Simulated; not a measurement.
Single-point calculation of AlGaN2 (part 1 of 2)

The run: single-point calculation of AlGaN2 (slab, 12 atoms in the cell). Method and program: DFT PBE, scalar-relativistic, plane waves, PAW, no spin polarisation.

The structure derives from a Materials Project entry. It belongs to a series of runs on one base structure; here: (0 0 1) slab cut from the bulk.

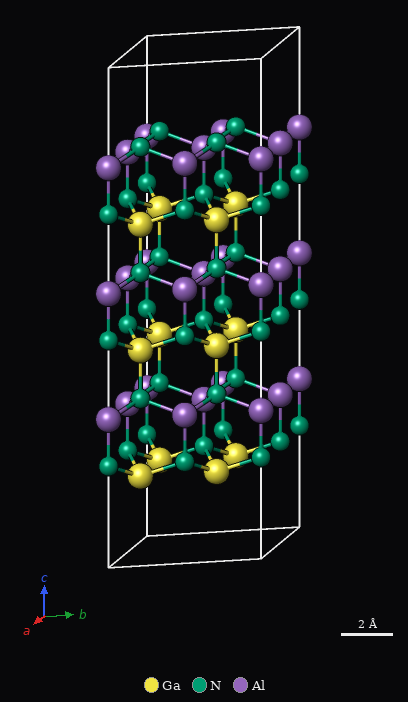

Fig. 1: The input geometry (ball-and-stick view of the 2 × 2 repeat of the cell, with the vacuum cut short, seen slightly off an axis). An atom can appear more than once, as a periodic image.

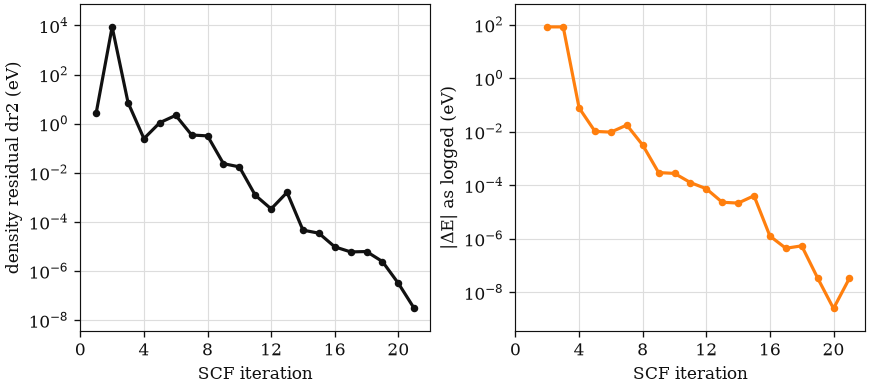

Fig. 2: Convergence of the self-consistent field: density residual dr2 and size of the energy change against the SCF iteration. The residual falls unevenly and jumps up by a factor of two or more 3 times on the way down.

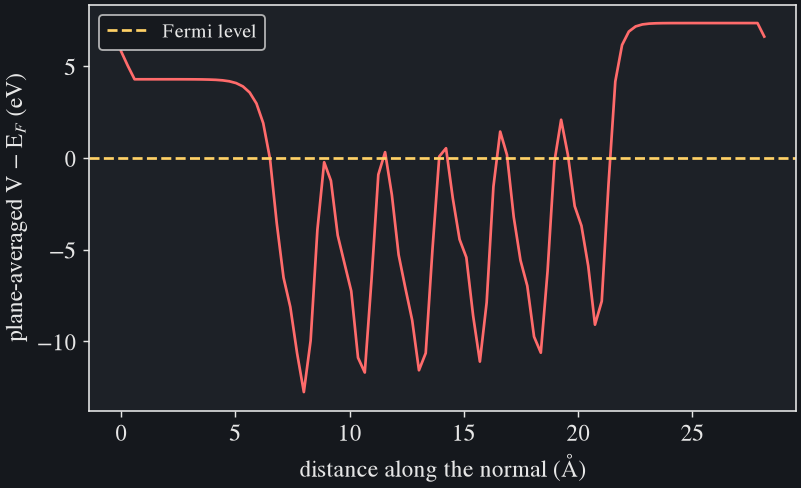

Fig. 3: Plane average of the electrostatic potential energy of an electron across the cell, from the Fermi level. The vacuum level lies 7.35 eV above the Fermi level on the upper side and 4.29 eV on the lower.

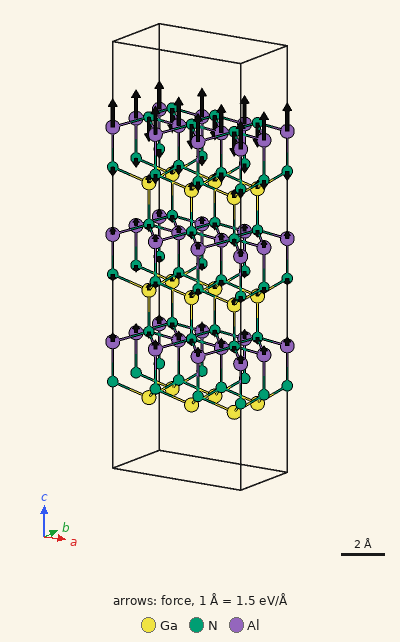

Fig. 4: Forces on the atoms as black arrows (ball-and-stick view of the 3 × 2 repeat of the cell, with the vacuum cut short, seen slightly off an axis). The largest act on Al11 (2.10 eV/Å); N12 (1.82 eV/Å); N10 (0.72 eV/Å); Al3 (0.71 eV/Å), among others. Atoms are counted from 1 in the order of the input and aren't labelled in the picture. The geometry is not a stationary point of this energy.

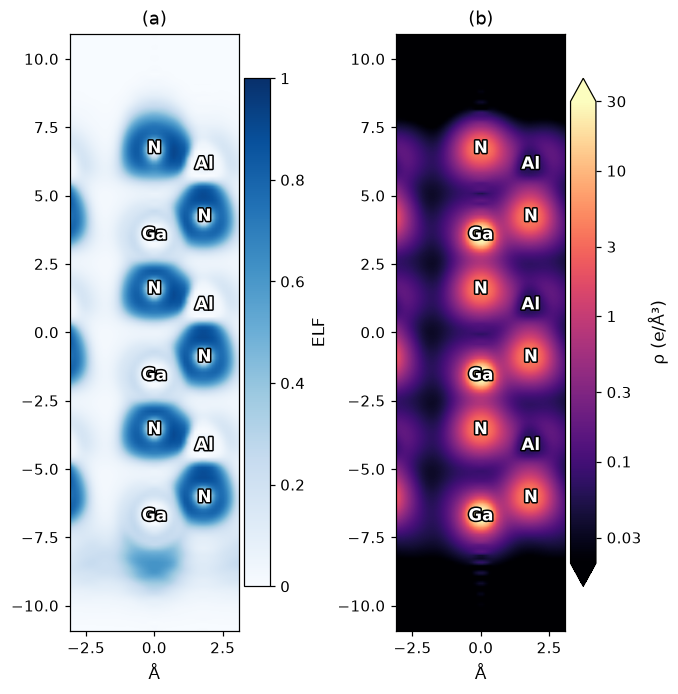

Fig. 5: (a) electron localisation function; (b) valence charge density (pseudo) on the (110) plane of the calculation cell, a cut from vacuum to vacuum. Ga–N (1.95 Å): the density is about 0.74 e/Å³ at the midpoint; the ELF is about 0.45 at the midpoint. The density dies away to nearly zero in the vacuum. In a PAW calculation such maps are meaningful between the atoms, not at the nuclei.

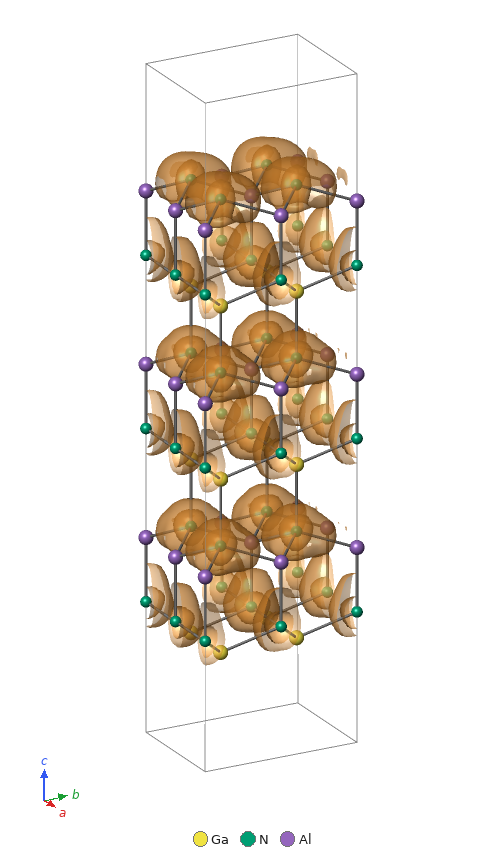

Fig. 6: Isosurface of the electron localisation function at 0.75 (orange), seen slightly off an axis. Only the valence region is drawn (cores and ρ < 0.01 e/Å³ removed). Sticks mark near contacts. Along the contacts the grid gives the following. Ga–N (1.95 Å): the ELF is about 0.45 at the midpoint.

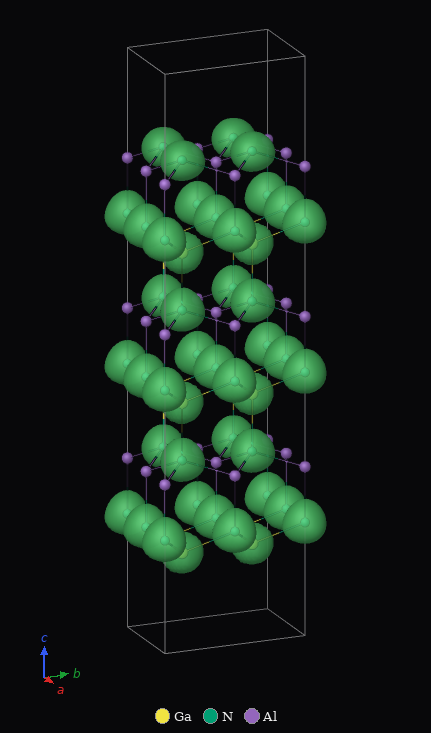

Fig. 7: Isosurface of the valence electron density at 1 e/Å³ (green), seen slightly off an axis. Sticks mark near contacts. At this value the density breaks into separate islands; it holds about 60 % of the electrons treated as valence (semicore included). It is pinched off along the Al–N (1.91 Å) and Ga–N (1.95 Å) contacts. On the grid the lowest density along these lines, outside the cores, is 0.55 e/Å³ (Al–N, 1.91 Å) and 0.72 e/Å³ (Ga–N, 1.95 Å).

These pictures come from the run below.

## Input file
```yaml
crystal:
  lattice:
    - [3.1722208052, 0.0, 0.0]
    - [-1.5861104026, 2.7472238038, 0.0]
    - [0.0, 0.0, 28.4452333085]
  atoms:
    - { symbol: Ga, position: [0.6666666667, 0.3333333333, 0.2636645627] }
    - { symbol: "N", position: [0.0, 0.0, 0.2873305565] }
    - { symbol: Al, position: [0.0, 0.0, 0.3544284001] }
    - { symbol: "N", position: [0.6666666667, 0.3333333333, 0.3747440577] }
    - { symbol: Ga, position: [0.6666666667, 0.3333333333, 0.4444602525] }
    - { symbol: "N", position: [0.0, 0.0, 0.4681262463] }
    - { symbol: Al, position: [0.0, 0.0, 0.5352240899] }
    - { symbol: "N", position: [0.6666666667, 0.3333333333, 0.5555397475] }
    - { symbol: Ga, position: [0.6666666667, 0.3333333333, 0.6252559423] }
    - { symbol: "N", position: [0.0, 0.0, 0.6489219361] }
    - { symbol: Al, position: [0.0, 0.0, 0.7160197797] }
    - { symbol: "N", position: [0.6666666667, 0.3333333333, 0.7363354373] }
basis:
  ecutwfc: 420
kpoints:
  mp_grid: { grid: [9, 9, 1] }
hamiltonian:
  xc: pbe
scf:
  occupations: { method: gaussian, width: 0.05 }
output:
  forces: true
  stress: true
  eigenvalues: true
  write_density: true
  write_potential: true
  elf: true
  volumetric_format: npy
efield:
  axis: 3
  dipole_correction: true
  ramp_width: 0.04
```

Run as:
```bash
dft run input.yaml --threads 1 --pin off --max-ram 2560MiB --backend cpu --events-out ev --progress --plain --runs-dir out
```

## What the program printed
```
Engine: dft, x86_64-unknown-linux-gnu
Pseudopotentials: kind: paw
Pseudopotential: Ga, paw, valence charge 13, recommended cutoff 420 eV (normal), Ga.paw
Pseudopotential: N, paw, valence charge 5, recommended cutoff 420 eV (normal), N.paw
Pseudopotential: Al, paw, valence charge 3, recommended cutoff 420 eV (normal), Al.paw
Functional definition: PBE
  parameter kappa = 0.804
  parameter beta = 0.06672455060314922
  exchange = pbe_x(kappa = kappa, mu = beta*pi^2/3)
  correlation = pbe_c(beta = beta)
Crystal: 12 atoms, lattice volume = 247.895 Å³
Basis set: ecut = 420 eV, 4823 PW (Γ), exchange–correlation on 48×48×384 points (8 copies of the dense FFT grid, shifted against one another)
Bands: 51, of which v1, the nominal top of the filled ones, is band 39 counted from 1 (38 counted from 0)
Symmetry: 6 space group operations
Space group: P3m1 (ITA 156), of the structure as read, at distance tolerance 6.3e-5 Å
k-points: 12 of 81 (time reversal used)
Non-local potential: Ga, projectors of the file, l = 0: 2, l = 1: 2, l = 2: 3, l = 3: 1
Non-local potential: N, projectors of the file, l = 0: 2, l = 1: 2, l = 2: 1
Non-local potential: Al, projectors of the file, l = 0: 2, l = 1: 2, l = 2: 1
PAW form: soft (Blöchl's): semilocal exchange-correlation on the pseudo side does not see the compensation charge
PAW one-centre angular grid: Ga, 590 points (default); XC on 64 Gauss nodes
PAW one-centre angular grid: N, 110 points (default); XC on 64 Gauss nodes
PAW one-centre angular grid: Al, 110 points (default); XC on 64 Gauss nodes
Initial density: superposition of atomic densities (neutral atoms: chi_scale 0, normalization atom), corrected by the library's trained network
Initial wavefunctions: pseudopotential atomic-orbital guess
Functional: x = pbe(κ = 0.804, μ = 0.2195149727645171), c = pbe(β = 0.06672455060314922)
```

Time and hardware: the PBE single point behind this (12 atoms in its input) took 30 s (wall time) on one thread of Intel Xeon Platinum 8488C (Sapphire Rapids), with a peak memory of 0.51 GiB. The host was shared with other jobs. The program was a development build.
